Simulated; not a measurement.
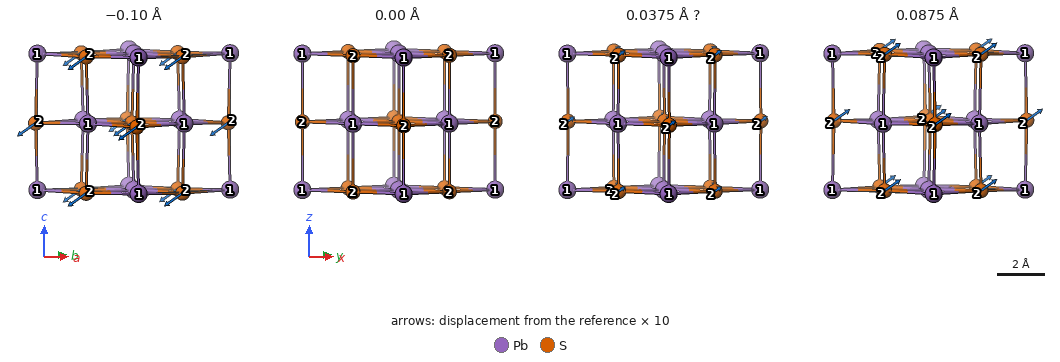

Energy scan for solid PbS (Fm-3m), in which the whole S sublattice is shifted rigidly, along Cartesian [1 1 1], all else fixed. The picture is a ball-and-stick view of the conventional cell (4 times the calculation's cell), seen from a free direction. Blue arrows: displacements from the reference. Lengths and directions refer to the drawn axes.

Computed with an electronic-structure code, DFT PBE, scalar-relativistic, plane waves, PAW. (plane-wave cutoff 420 eV; k-point mesh 10 × 10 × 10; occupations gaussian; smearing width 0.03 eV; no spin polarisation). Energies (free energies at the smearing named) are counted from the cell as listed in its source, which wasn't relaxed.

```csv
displacement (Å),E − E(ref) (meV/cell)
−0.1000,3.04
−0.0500,0.70
0.0000,0.00
0.0125,0.04
0.0250,0.17
0.0375,?
0.0625,1.12
0.0750,1.64
0.0875,2.28
```

Estimate the missing energy from the other rows, and compare with the calculation.

A straight line between the two neighbours gives 0.49 meV/cell. A cubic through the four nearest rows (0.0125, 0.0250, 0.0625, 0.0750) gives, with Lagrange weights, (−0.3000)(0.04) + (1.0000)(0.17) + (0.5000)(1.12) + (−0.2000)(1.64) = 0.39 meV/cell. The calculation gives 0.39 meV/cell, so the cubic is right to the digits shown and the straight line 0.10 meV/cell too high, as the curve bends upwards here.

The whole profile:

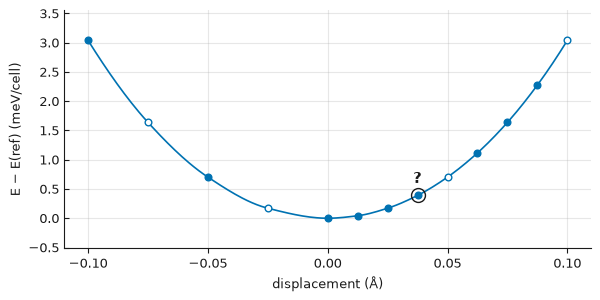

Run times: 9 of the runs behind this (PBE single point; inputs of 2 atoms) took 2.2 to 9.9 s of wall time each (median 9.2 s), on one thread of Arm Neoverse V1 or Arm Neoverse V2. Launch command: `dft run input.yaml --threads 1 --pin off --max-ram 2560MiB --backend cpu --events-out ev --progress --plain --runs-dir out`. The hosts were shared with other jobs. The program was a development build.
